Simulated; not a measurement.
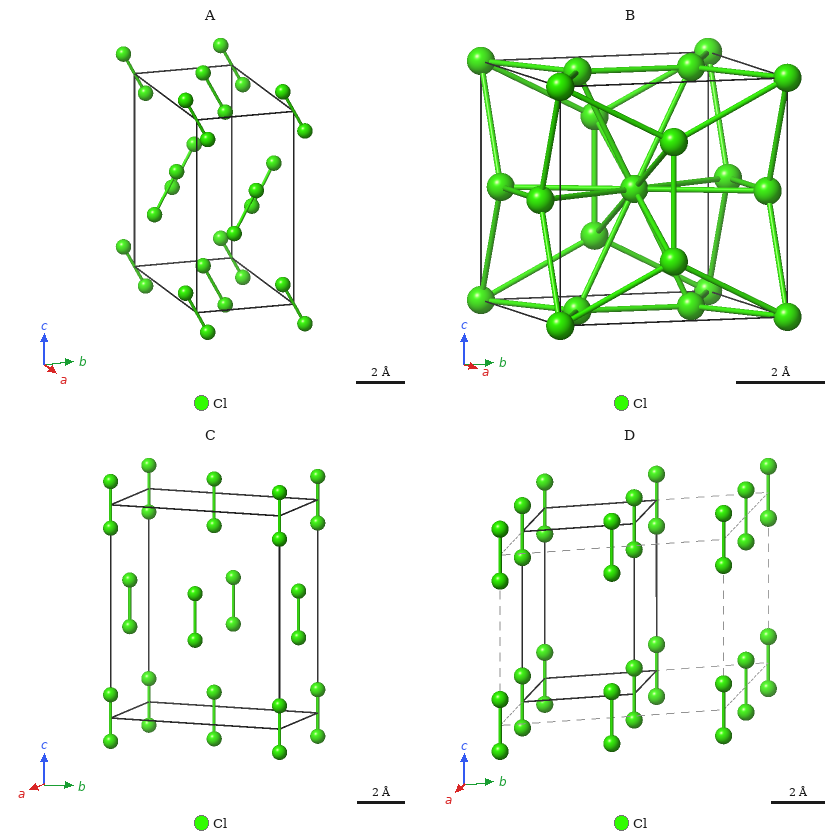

Four structures of Cl, each relaxed to rest (conventional cells in solid outline, small ones repeated, each panel with its own scale). Method: DFT PBE, scalar-relativistic, plane waves, PAW, without spin polarisation.

Give the type and space group of each panel.

Answer. A: 8 atoms a cell on a base-centred orthorhombic lattice, Cmce; B: β-tungsten (A15) type, Pm-3n; C: 8 atoms a cell on a face-centred orthorhombic lattice, Fmmm; D: 2 atoms a cell on a primitive hexagonal lattice, P6/mmm.

Rank them by energy, lowest first.

Answer. A, then C (+18 meV/atom), D (+46 meV/atom) and B (+816 meV/atom), energies at zero smearing.

Collect the results in a table.

Answer.
| panel | structure | E − E(lowest) (meV/atom) | volume (Å³/atom) | gap (eV) |
| --- | --- | --- | --- | --- |
| A | Cmce | 0 | 35.7 | 2.30 |
| C | Fmmm | 18 | 39.5 | 1.78 |
| D | P6/mmm | 46 | 56.8 | 2.33 |
| B | Pm-3n | 816 | 21.0 | metal |

Some of these may be structure types tried for this composition rather than known phases, and the most stable form need not be among them. Gaps are taken on the k-mesh, the band path or extra points of each run.

Time and hardware: 4 timed runs behind this (inputs of 2 to 8 atoms) took 41 s to 4 min of wall time each, on one thread of Intel Xeon 6975P-C (Granite Rapids) or Intel Xeon Platinum 8488C (Sapphire Rapids), where recorded. Some hosts were shared, and the program was a development build.
